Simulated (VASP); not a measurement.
## Energy of MgS along an even scaling of the cell

System: MgS (2 atoms in the cell).
Method: Kohn-Sham DFT of a periodic cell, PBE, VASP PAW PBE potentials, recommended, no spin polarisation (VASP 6.6.1).

The 7 runs differ only in the geometry, by an even scaling of the cell at fixed fractional positions. The structure derives from a Materials Project entry.

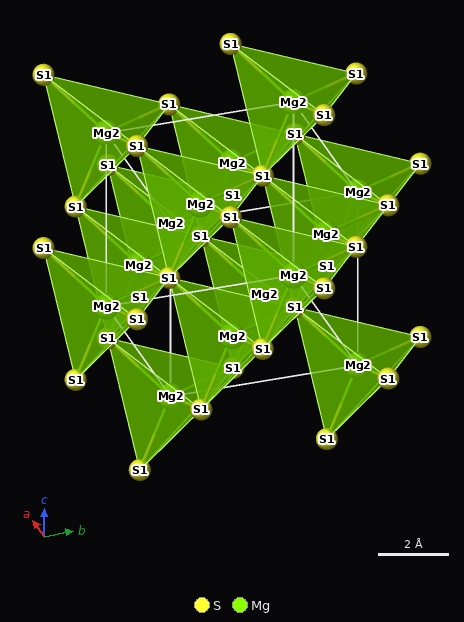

Figure 1. The structure of run 4 (polyhedral view of the cell 4 times as large as that of the calculation, set on its symmetry axes, seen at an oblique angle; polyhedra are completed across the faces of the cell; atoms are numbered from 1 in the order of the input).

### INCAR of run 4
```
SYSTEM = MgS
PREC = Accurate ; ENCUT = 520
EDIFF = 1E-7 ; ISMEAR = -1
SIGMA = 0.05 ; LREAL = .FALSE.
LASPH = .TRUE. ; NELM = 100
ALGO = Normal ; ISIF = 2
LWAVE = .FALSE. ; LCHARG = .FALSE.
GGA = PE ; NBANDS = 11
```

### KPOINTS of run 4
```
regular mesh
0
G
  8 8 8
  0 0 0
```

### POSCAR of run 4
```
MgS
1.0
    0.0000000000      2.8331200468      2.8331200468
    2.8331200468      0.0000000000      2.8331200468
    2.8331200468      2.8331200468      0.0000000000
S Mg
1 1
Direct
    0.2500000000      0.2500000000      0.2500000000
    0.0000000000      0.0000000000      0.0000000000
```

Command:
```bash
cat potpaw_PBE.64/S/POTCAR potpaw_PBE.64/Mg/POTCAR > POTCAR
mpirun -np 1 vasp_std > vasp.out
```

Run 3 has the same physical settings and fractional positions; its lattice vectors (Å) are:
```
   0.000000    2.814105    2.814105
   2.814105    0.000000    2.814105
   2.814105    2.814105    0.000000
```

### Results, with one run withheld

```tsv
run	volume per atom (Å³)	free energy per atom, from the lowest run given (meV)	pressure (GPa)	gap on the mesh (eV)
1	21.376	24.37	4.93	3.76
2	21.831	12.51	3.41	3.65
3	22.285	?	?	?
4	22.740	0.69	0.79	3.45
5	23.195	0.00	−0.33	3.35
6	23.650	2.34	−1.35	3.25
7	24.105	7.42	−2.27	3.16
```

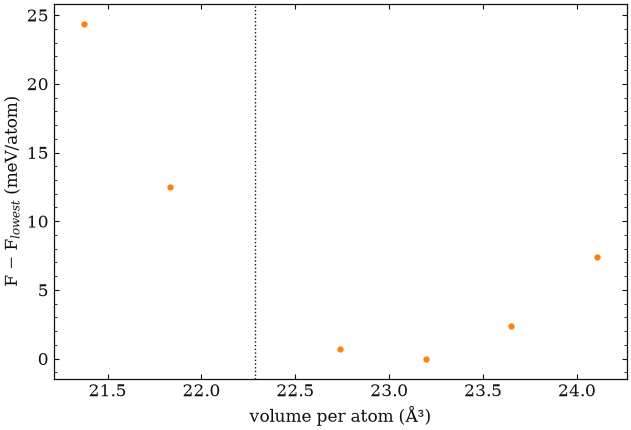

Figure 2. Free energy per atom of the runs given; the dotted line marks run 3.

Fit the runs given and predict run 3.

A cubic polynomial in V^(−2/3) (the Birch–Murnaghan form), fitted to the 6 runs given, misses them by at most 0.01 meV per atom. With x = V^(−2/3) − 0.12443 Å⁻², it reads F = 0.49302 + 1211.4 x + 5.9318e+05 x² + 1.5171e+05 x³ (meV per atom). At run 3 it gives 4.76 meV per atom, and the run itself gives 4.74. The slope of the fit gives a pressure −dF/dV of 2.06 GPa there, and the run prints 2.03 GPa. The fit has its minimum at 23.067 Å³ per atom, where V d²F/dV² gives 55.7 GPa: the bulk modulus at this level, since symmetry fixes the shape and the positions. The gap on the mesh goes, without turning, from 3.76 eV in run 1 to 3.16 eV in run 7; run 3 has 3.55 eV. These are gaps of this functional on this mesh, which can miss the band edges; they aren't the measured gap.

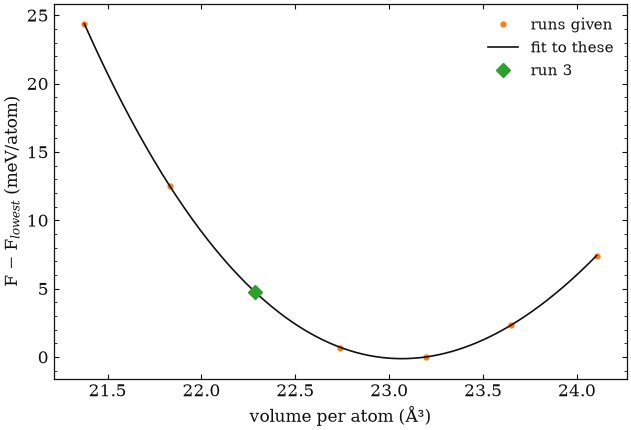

Figure 3. The fit and the withheld run.

### OSZICAR and lines of OUTCAR (run 3)
```
N       E                     dE             d eps       ncg     rms          rms(c)
DAV:   1     0.261062184630E+02    0.26106E+02   -0.33810E+03   646   0.571E+02
DAV:   2    -0.686469374672E+01   -0.32971E+02   -0.31736E+02   733   0.103E+02
DAV:   3    -0.895965957009E+01   -0.20950E+01   -0.20899E+01   792   0.276E+01
DAV:   4    -0.897739987602E+01   -0.17740E-01   -0.17739E-01   762   0.306E+00
DAV:   5    -0.897761787605E+01   -0.21800E-03   -0.21800E-03   787   0.345E-01    0.409E+00
DAV:   6    -0.849154531701E+01    0.48607E+00   -0.12015E+00   704   0.410E+00    0.315E+00
DAV:   7    -0.845627618574E+01    0.35269E-01   -0.27214E-01   755   0.213E+00    0.246E+00
DAV:   8    -0.846378597536E+01   -0.75098E-02   -0.22907E-02   707   0.914E-01    0.138E+00
DAV:   9    -0.846293832522E+01    0.84765E-03   -0.23695E-03   716   0.242E-01    0.433E-01
DAV:  10    -0.846313959917E+01   -0.20127E-03   -0.63680E-04   722   0.119E-01    0.896E-02
DAV:  11    -0.846314423205E+01   -0.46329E-05   -0.54077E-05   770   0.301E-02    0.519E-02
DAV:  12    -0.846314567061E+01   -0.14386E-05   -0.63751E-06   713   0.126E-02    0.634E-03
DAV:  13    -0.846314566160E+01    0.90097E-08   -0.27487E-07   797   0.268E-03
   1 F= -.84631457E+01 E0= -.84631457E+01  d E =-.380193E-10
[... from OUTCAR:]
  free energy    TOTEN  =        -8.46314566 eV
  energy without entropy =       -8.46314566  energy(sigma->0) =       -8.46314566
 E-fermi :   2.2387     XC(G=0):  -8.4588     alpha+bet : -8.4282
  free  energy   TOTEN  =        -8.4631456616 eV
  energy  without entropy=       -8.4631456616  energy(sigma->0) =       -8.46314566
```

Wall-clock times with 2 atoms in the input: PBE single point, 10 s; PBE equation of state (6 runs), 14 to 21 s each. They ran on one MPI rank of Intel Xeon Platinum 8559C (Emerald Rapids). The times give a sense of scale, and aren't a controlled comparison. The hosts were shared with other jobs, which can slow a run.
